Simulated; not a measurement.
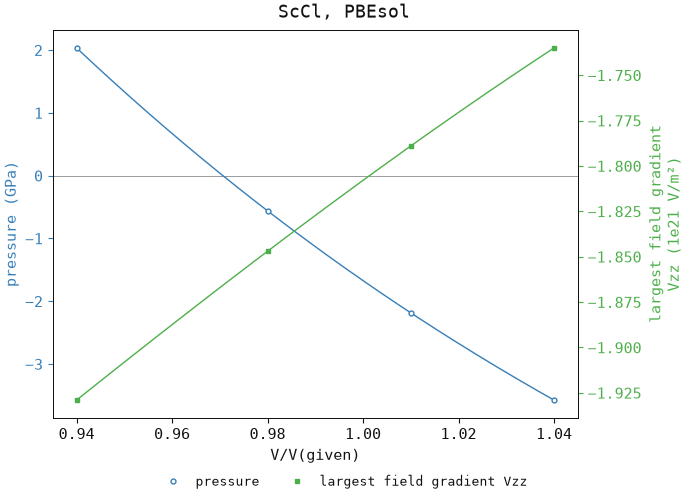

Plotted: pressure and largest field gradient Vzz against V/V(given) for ScCl, space group R-3m (No. 166).

Cell as given: a = 9.126 Å, b = 9.126 Å, c = 9.126 Å, α = 21.94°, β = 21.94°, γ = 21.94°; 4 atoms.

Computed with an electronic-structure code: periodic Kohn-Sham DFT of a crystal at fixed atoms, scaled to the stated factor times the given cell; pressure positive in compression. Level: PBEsol.

- method: frozen-core PAW
- relativity: scalar
- k mesh: 10×10×10
- occupations: Fermi–Dirac
- smearing width: 0.02 eV
- wave cutoff: 420 eV
- PAW set: soft_2

V(given) is 23.25 Å³/atom.

Q: How does the pressure vary with V/V(given)?

A: It falls from 2.034 GPa at V/V(given) 0.94 to −3.575 GPa at 1.04, and changes sign near 0.97.

Q: What does the largest field gradient Vzz do across the range?

A: It rises from −1.929 1e21 V/m² at V/V(given) 0.94 to −1.735 1e21 V/m² at 1.04.

Keep in mind: PAW files made with PBE; no gap: field gradients move with the k mesh; the atomic fractions, and in a volume scan the shape, are frozen while scaling, which makes layered, chain and framework solids too stiff.

The computed values:

| V/V(given) | pressure (GPa) | largest field gradient Vzz (1e21 V/m²) |
| --- | --- | --- |
| 0.94 | 2.034 | −1.929 |
| 0.98 | −0.561 | −1.847 |
| 1.01 | −2.186 | −1.789 |
| 1.04 | −3.575 | −1.735 |

Time and hardware: 4 timed runs behind this (inputs of 4 atoms) needed 15 to 22 s of wall time each, on one thread of Intel Xeon Platinum 8259CL (Skylake/Cascade Lake). Launch command: `dft run input.yaml --threads 1 --pin off --max-ram 4096MiB --backend cpu --events-out ev --progress --plain --runs-dir out`. The hosts were shared, and the program was a development build.
